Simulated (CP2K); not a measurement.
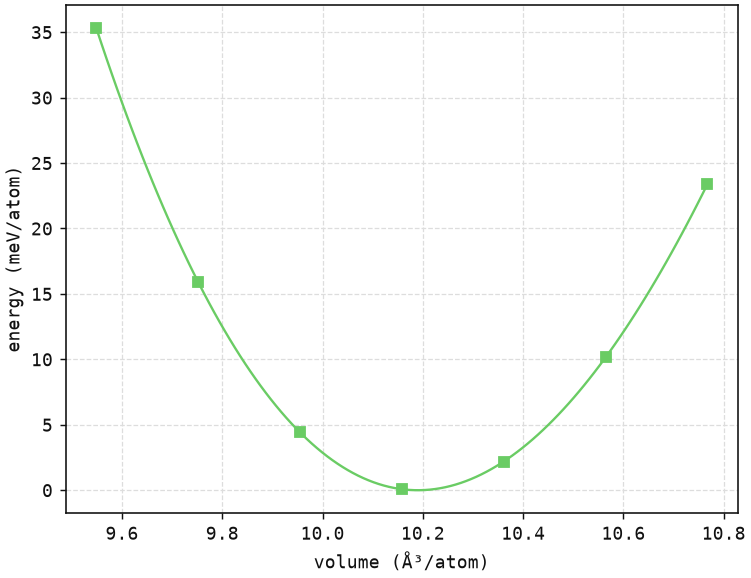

The picture above shows the energy against volume.

Method: DFT in Gaussian orbitals with a plane-wave density, no spin polarisation; energies at scaled volumes of the given cell, shape and fractions fixed, counted from the fit's minimum, third-order Birch-Murnaghan fit (CP2K 2026.2). Level: PBE.

Q: For which of these solids was it computed?
A. LaSb, Fm-3m (No. 225)
B. GeAs, I4mm (No. 107)
C. BeS, F-43m (No. 216)
D. TiC, Fm-3m (No. 225)

A: D, TiC: energy from 0.08 meV/atom to 35.33 meV/atom, V0 10.19 Å³/atom, B0 251 GPa. The others give: BeS, energy from 0.37 meV/atom to 36.56 meV/atom, V0 14.68 Å³/atom, B0 91 GPa; LaSb, energy from 0.13 meV/atom to 58.43 meV/atom, V0 35.37 Å³/atom, B0 53.4 GPa; GeAs, energy from 0.25 meV/atom to 23.26 meV/atom, V0 21.26 Å³/atom, B0 69 GPa.

For GeAs, limits of the calculation: the atomic fractions, and in a volume scan the shape, are frozen while scaling, which makes layered, chain and framework solids too stiff.

Timing: 4 timed runs behind this (PBE equation of state; inputs of 2 atoms) took 91 s to 20 min of wall time each, on one thread of Arm Neoverse V1. The hosts were shared with other jobs.
